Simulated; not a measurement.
System: ZnS, space group P6_3mc (No. 186).

The given structure:
```
Zn S
1.0
     3.70899    0.00000    0.00000
    -1.85450    3.21208    0.00000
     0.00000    0.00000    6.10187
Zn S
2 2
Direct
  0.33333 0.66667 0.00583
  0.66667 0.33333 0.50583
  0.33333 0.66667 0.37917
  0.66667 0.33333 0.87917
```

Method: infrared-active and silent optical phonons at the zone centre of an insulator with atoms at rest in the given cell, intensity summed over the level, zero macroscopic field, imaginary frequencies are negative; PAW. Level: PBEsol, no spin polarisation.

| setting | value |
| --- | --- |
| wave cutoff | 420 eV |
| k mesh | 12×12×6 |
| occupations | fixed |
| pressure | 5 GPa |

Predict the infrared spectrum of the zone-centre phonons.

The strongest infrared line is at 309.0 cm⁻¹, followed by 306.9 (56 % of it).

```tsv
frequency (cm⁻¹)	degeneracy	infrared ((D/Å)²/amu)
62.4	2	0
204.6	1	0
306.9	1	7.84
309.0	2	14
317.0	2	0
365.3	1	0
```

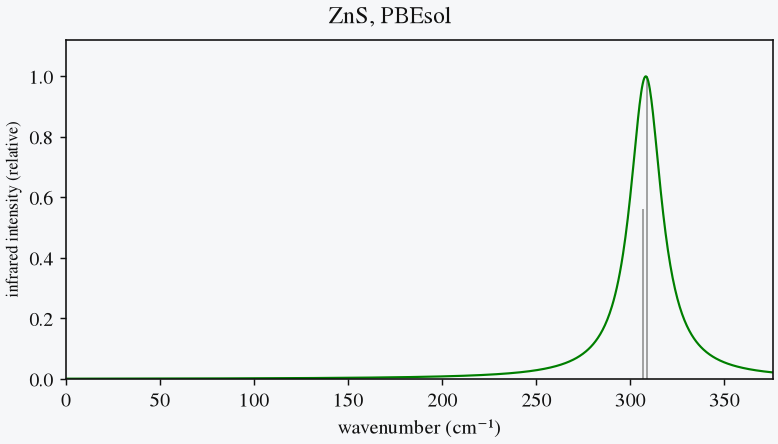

Lines are broadened by Lorentzians of 20 cm⁻¹ full width; the spectrum is scaled to its strongest line. These are zero-field (TO) frequencies; inactive modes don't show.

Limits of the calculation: response not fully shown to be converged on the k mesh.

A run of the PBEsol phonon calculation behind this needed 6.4 min on one thread of Arm Neoverse V2, with a peak memory of 1.8 GiB. The command was `dft run input.yaml --threads 1 --pin off --max-ram 3072MiB --backend cpu --events-out ev --progress --plain --runs-dir out`. The host was shared, and the program was a development build.
